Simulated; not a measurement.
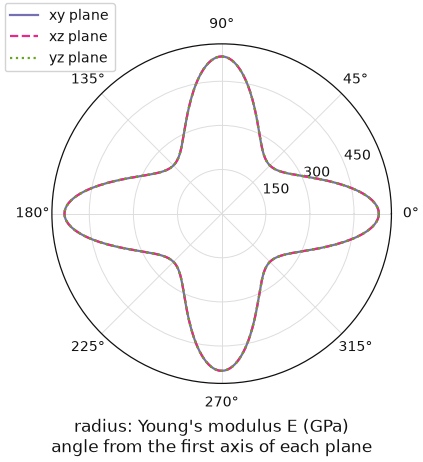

The figure shows the Young's modulus as a function of direction in the xy, xz and yz planes for ZrO₂, space group Fm-3m (No. 225).

Structure:
```xyz
3
Lattice="0.0000 2.5219 2.5219 2.5219 0.0000 2.5219 2.5219 2.5219 0.0000" Properties=species:S:1:pos:R:3 pbc="T T T"
Zr    0.0000    0.0000    0.0000
O     1.2610    1.2610    1.2610
O     3.7829    3.7829    3.7829
```

Computed with an electronic-structure code: elastic stress-strain coefficients at zero temperature from small strains of the given cell, Voigt order xx yy zz yz xz xy, Cartesian axes of the cell vectors; plane waves with PAW datasets, Γ-centred k mesh. Level: PBE, no spin polarisation.

wave cutoff 420 eV; k mesh 8×8×8; occupations fixed; ions relaxed; strain amplitude 0.002.

This calculation gives: bulk modulus 281.9 GPa, shear modulus 114.9 GPa, least Young's modulus over all directions 195.0 GPa and largest 534.4 GPa.

Now the cell is expanded by 2.3 % in volume, to 10.93 Å³/atom. How do these quantities change?

The bulk modulus falls from 281.9 to 257.1 GPa (−8.8 %), the shear modulus falls from 114.9 to 108.7 GPa (−5.4 %), the least Young's modulus over all directions falls from 195.0 to 180.4 GPa (−7.5 %) and the largest falls from 534.4 to 511.8 GPa (−4.2 %). The shift of the bulk modulus amounts to a pressure derivative K′ = −d ln K/d ln V of 4.13.

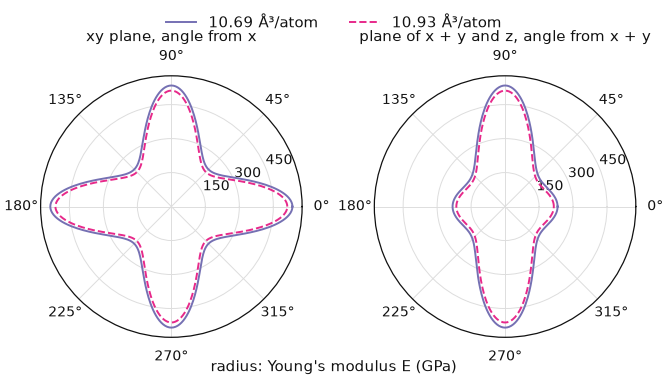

The two results together.

Time and hardware: of two timed runs behind this (PBE elastic-constant; inputs of 3 atoms), the shorter took 11 s of wall time and the longer 12 s, on one thread of Intel Xeon 6975P-C (Granite Rapids). Launch command: `dft run input.yaml --threads 1 --pin off --max-ram 3072MiB --backend cpu --events-out ev --progress --plain --runs-dir out`. The hosts were shared, so the times are rough. The program was a development build.
